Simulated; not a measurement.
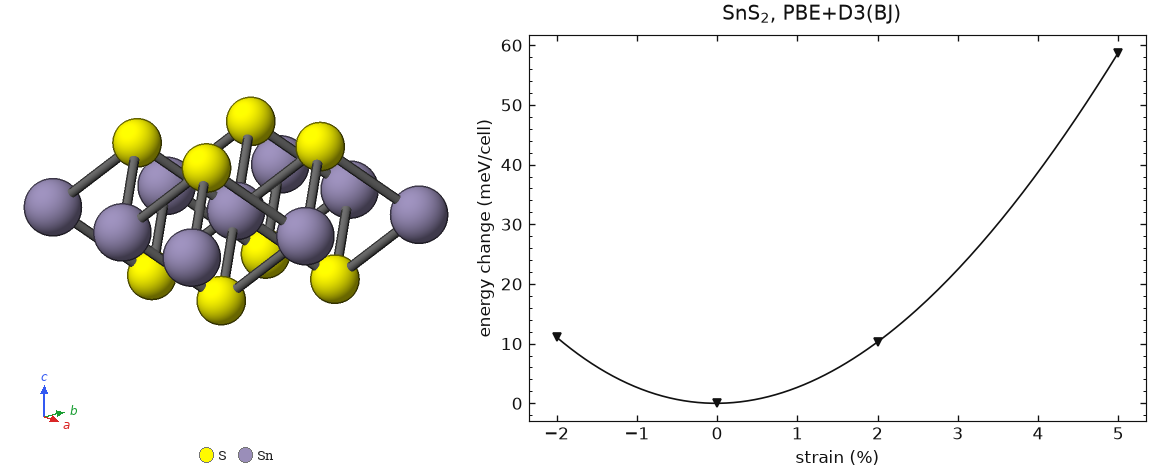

The figure shows the energy change against strain for SnS₂ (a slab or sheet, periodic in two directions). The slab (repeated in the plane, vacuum cut away) is drawn beside the plot.

The given structure:
```yaml
crystal:
  lattice:
    - [3.66480, 0.00000, 0.00000]
    - [-1.83240, 3.17380, 0.00000]
    - [0.00000, 0.00000, 31.91230]
  atoms:
    - { symbol: S, position: [0.33333, 0.66667, 0.45349] }
    - { symbol: Sn, position: [0.00000, 0.00000, 0.50000] }
    - { symbol: S, position: [0.66667, 0.33333, 0.54651] }
```

Calculation: a free-standing sheet under strain in its plane, atoms relaxed at each strain, energy counts from the given unstrained cell, the sheet is isolated along c, plane waves with PAW datasets, Γ-centred k mesh. Level: PBE with D3(BJ), no spin polarisation.

```csv
setting,value
wave cutoff,420 eV
k mesh,9×9×1
occupations,Gaussian
smearing width,0.02 eV
boundary,isolated
strain kind,along x
```

> Is the given structure stable along this path?

Yes: the energy rises on both sides of the starting structure, which is therefore a minimum along this path.

Limits of the calculation: odd k mesh can miss points on the zone edge.

The computed values:

```
strain (%)  energy change (meV/cell)
        -2                     11.08
         0                      0.00
         2                     10.28
         5                     58.73
```

Wall time of the runs with 3 atoms in the input: PBE+D3(BJ) cell relaxation, 28 s on one thread of Intel Xeon 6975P-C (Granite Rapids); PBE+D3(BJ) relaxation (3 runs), 70 to 96 s each on one thread (processor not recorded). The times give a sense of scale, and aren't a controlled comparison. Some hosts were shared, and the program was a development build.
